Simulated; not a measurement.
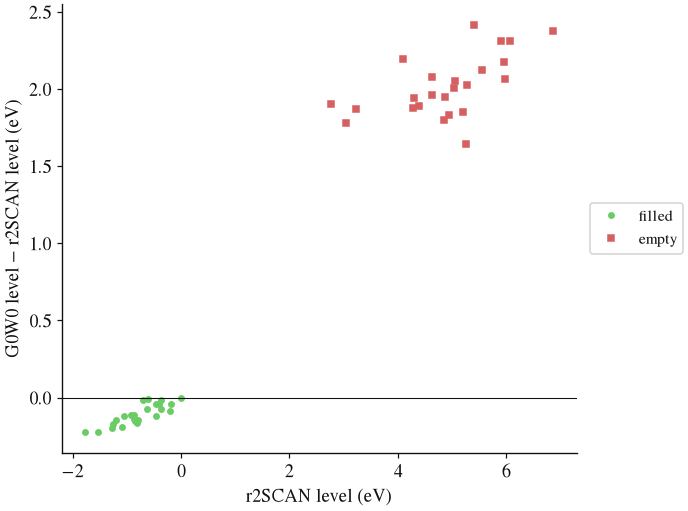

Change of each level from r2SCAN to G0W0 against its r2SCAN energy, both sets counted from their own valence top.

System: CaC2, space group Immm (No. 71), 3 atoms in the primitive cell, relaxed with r2SCAN; a = 4.07 Å, b = 4.07 Å, c = 4.07 Å, α = 124.75°, β = 106.59°, γ = 98.31°. Starting point: r2SCAN, built-in PAW set, no spin polarisation, no spin-orbit coupling, 4×4×4 k mesh, 500 eV cutoff, fixed occupations. Many-body step: G0W0 with empty bands 79, screening cutoff 80 eV and frequency treatment contour deformation.

### What does G0W0 do to the gap?

Over the k points that were corrected, the smallest gap goes from 2.77 eV in r2SCAN ((0.25, −0.25, 0.25) to Γ) to 4.67 eV in G0W0 ((0.25, −0.25, 0.25) to Γ), a change of +1.90 eV (+69 %).

### Is the valence band stretched or squeezed?

Down to 1.8 eV under the top, the filled levels drop by about 0.13 eV more for each eV of depth, so the valence band is stretched by about 13 %.

### Is the correction a rigid shift of the empty levels?

Counted from the valence top, the lowest empty level moves by +1.90 eV at Γ, +1.78 eV at T and +1.96 eV at (0.25, −0.25, 0.25); over the 12 points that were corrected the shifts run from +1.64 to +2.08 eV: a spread of 0.44 eV on a mean of 1.88 eV, so one scissor shift describes this level only roughly. The top filled level also moves against the valence top, by −0.16 eV at Z.

```
            k point  r2SCAN direct gap (eV)  G0W0 direct gap (eV)
                  Γ                    2.97                  4.97
                  T                    3.75                  5.54
(0.25, −0.25, 0.25)                    4.63                  6.59
```

The k mesh is coarse (spacing up to 0.53 Å⁻¹), so the values aren't converged. The PAW data sets were made with another functional. The cell comes from a database of computed structures, and whether it is the stable form of this composition wasn't checked. Bands, cutoffs and mesh are finite, so these values aren't at the basis limit.

Time and hardware: the run behind this (3 atoms in its input) needed 14 s of wall time on 2 threads of AMD EPYC 7B13 (Zen 3), with a peak memory of 0.47 GiB. Launch command: `dft run input.yaml --threads 2 --pin off --max-ram 3686MiB --backend cpu --events-out ev --progress --plain --runs-dir out`. The host was shared with other jobs. The program was a development build.
